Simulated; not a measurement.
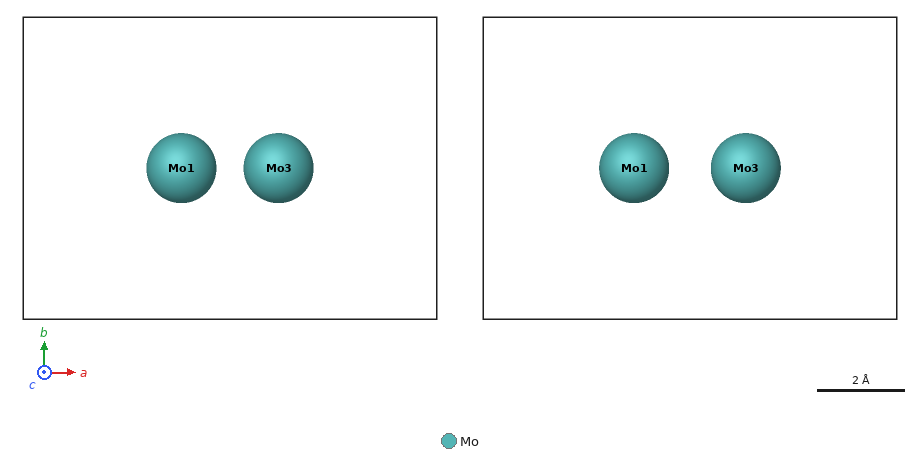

Two geometries of a wire of composition Mo, drawn at one scale. One is the start of a relaxation, the other its converged end. The picture is a spheres-only view of the 2 repeat of the cell, with the vacuum cut short, seen along the c axis.

Computed with an electronic-structure code, DFT PBE, scalar-relativistic, plane waves, PAW. Set-up: plane-wave cutoff 420 eV; k-point mesh 1 × 1 × 13; occupations gaussian; smearing width 0.05 eV; collinear spin; cell relaxed at fixed a, b, alpha, beta, gamma; force threshold 0.01 eV/Å; at most 45 steps.

Q: Which one is relaxed?

A: The left one is the relaxed one. Case: ladder chain of atoms. The largest moves relative to the structure's centre, 0.17 Å, are those of Mo atoms. Along the periodic axis the drawn cell goes c 9.853 → 9.758 Å (−1.0 %). Near-neighbour distances that change, for instance: Mo–Mo 2.586 → 2.252 Å, Mo–Mo 2.463 → 2.440 Å. Over 3 accepted moves (5 points after the start) the energy falls by 1.155 eV per cell of the calculation. The largest force component goes from 2.4 to 0.0078 eV/Å. The line search rejected the trial step at point 2 of the run, counted from 0. At 1 point the geometry stayed and the basis and grid were re-selected for the new cell (energy shift of 0.2 meV per cell of the calculation at most each time). The program noted that the starting moments weren't kept.

Limits of the set-up: the k-point mesh may be coarse for a cell with partly filled bands.

Run time: a run of the PBE cell relaxation behind this (4 atoms in its input) took 3.5 min (wall time) on 2 threads of Arm Neoverse V2, with a peak memory of 1.1 GiB. Launch command: `dft run input.yaml --threads 2 --pin off --max-ram 5120MiB --backend cpu --events-out ev --progress --plain --runs-dir out`. The host was shared with other jobs. The program was a development build.
